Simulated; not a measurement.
Si16C16N (cell charge −2, with a compensating background) (cell with a defect)

```yaml
crystal:
  lattice:
    - [-4.37973, -4.37973, 4.37973]
    - [4.37973, 4.37973, 4.37973]
    - [-4.37973, 4.37973, -4.37973]
  atoms:
    - { symbol: Si, position: [0.99920, 0.24753, 0.99927] }
    - { symbol: Si, position: [0.24468, 0.25091, 0.74734] }
    - { symbol: Si, position: [0.99600, 0.49829, 0.75280] }
    - { symbol: Si, position: [0.49328, 0.24597, 0.49398] }
    - { symbol: Si, position: [0.24430, 0.49436, 0.50707] }
    - { symbol: Si, position: [0.99211, 0.74649, 0.50712] }
    - { symbol: Si, position: [0.74543, 0.24760, 0.24606] }
    - { symbol: Si, position: [0.49353, 0.50042, 0.25002] }
    - { symbol: Si, position: [0.23340, 0.73565, 0.28853] }
    - { symbol: Si, position: [0.99825, 0.99566, 0.25000] }
    - { symbol: Si, position: [0.74538, 0.50135, 0.99926] }
    - { symbol: Si, position: [0.50963, 0.75394, 0.98988] }
    - { symbol: Si, position: [0.25182, 0.01171, 0.98975] }
    - { symbol: Si, position: [0.74867, 0.74685, 0.74736] }
    - { symbol: Si, position: [0.49740, 0.99960, 0.74606] }
    - { symbol: Si, position: [0.74383, 0.99558, 0.49405] }
    - { symbol: C, position: [0.24562, 0.48577, 0.26286] }
    - { symbol: C, position: [0.49281, 0.50117, 0.99850] }
    - { symbol: C, position: [0.26507, 0.76712, 0.94627] }
    - { symbol: C, position: [0.73892, 0.49418, 0.74276] }
    - { symbol: C, position: [0.50398, 0.75104, 0.74216] }
    - { symbol: C, position: [0.24883, 0.00621, 0.74208] }
    - { symbol: C, position: [0.98876, 0.49096, 0.49353] }
    - { symbol: C, position: [0.74370, 0.74843, 0.50030] }
    - { symbol: C, position: [0.49412, 0.99632, 0.49436] }
    - { symbol: C, position: [0.24618, 0.24591, 0.50023] }
    - { symbol: C, position: [0.98347, 0.74774, 0.26297] }
    - { symbol: C, position: [0.75036, 0.99987, 0.24773] }
    - { symbol: C, position: [0.49766, 0.25247, 0.24768] }
    - { symbol: C, position: [0.99906, 0.99494, 0.99847] }
    - { symbol: C, position: [0.74633, 0.24848, 0.99594] }
    - { symbol: C, position: [0.99211, 0.24133, 0.74291] }
    - { symbol: N, position: [0.15819, 0.66123, 0.03472] }
```

Spin-polarised.

All numbers below come from an electronic-structure code, DFT PBE, scalar-relativistic, plane waves, PAW.

The density is the valence pseudo-density of a PAW calculation; it isn't the true density close to the nuclei.

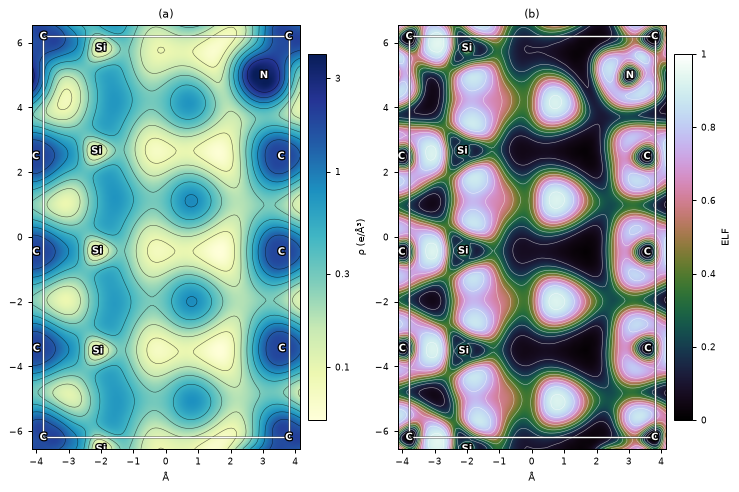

Figure 1. (a) valence electron density; (b) electron localisation function on the (011) plane of the calculation cell.

Describe what can be read from this map.

- The section cuts through Si, C and N sites.
- Atoms just off the plane (Si, 0.8 Å away and C, 0.8 Å away) can leave unmarked features too.
- C–N (1.43 Å): ρ is about 1.9 e/Å³ halfway; the ELF peaks at about 0.85 between the atoms; localised, covalent bonding.
- Si–C (1.82 Å): the density is about 1 e/Å³ at the midpoint; the ELF peaks at about 0.95 between the atoms; a covalent bond.
- Si–C (1.88 Å): ρ at the midpoint is about 0.89 e/Å³; the ELF peaks at about 0.95 between the atoms (localised, covalent bonding).
- Si–C (1.89 Å): the density is about 0.88 e/Å³ at the midpoint; the ELF peaks at about 0.95 between the atoms: a shared electron pair.
- Between the atoms the lowest density in this plane is 0.05 e/Å³.
- The ELF also peaks beside N, away from the bonds: lone-pair regions.

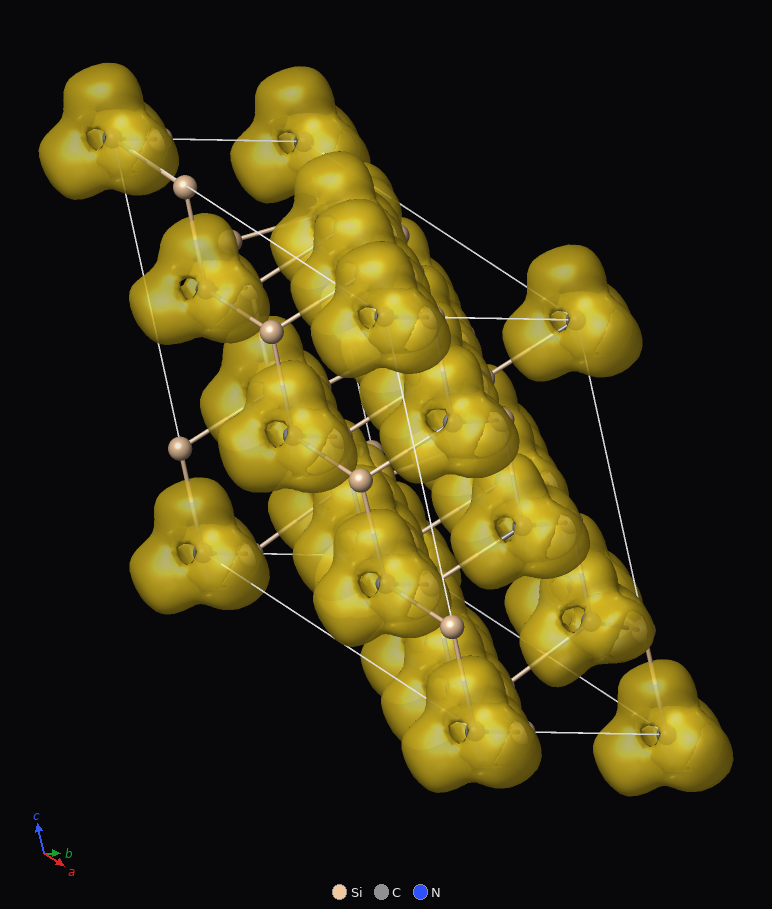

Figure 2. Isosurface of the ELF at 0.7 (yellow), seen at an oblique angle. Only the valence region is drawn (cores and ρ < 0.01 e/Å³ removed). Sticks mark near contacts.

What do the ELF domains correspond to?

The surface consists of 16 regions on C in which the atom's valence shell and bonds are merged and one region on N in which the atom's valence shell and bonds are merged, counted in one cell of 33 atoms. Any copies at cell faces, edges or corners count once. Along the contacts the grid gives the following. Si–N (1.64 Å): the ELF peaks at about 0.90 between the atoms; a short, strongly polar bond.

The PBE relaxation behind this (33 atoms in its input) needed 54 s of wall time on 4 threads of Intel Xeon Platinum 8488C (Sapphire Rapids), with a peak memory of 1.2 GiB. The command was `dft run input.yaml --threads 4 --pin off --max-ram 10240MiB --backend cpu --events-out ev --progress --plain --runs-dir out`. The host was shared, and the program was a development build.
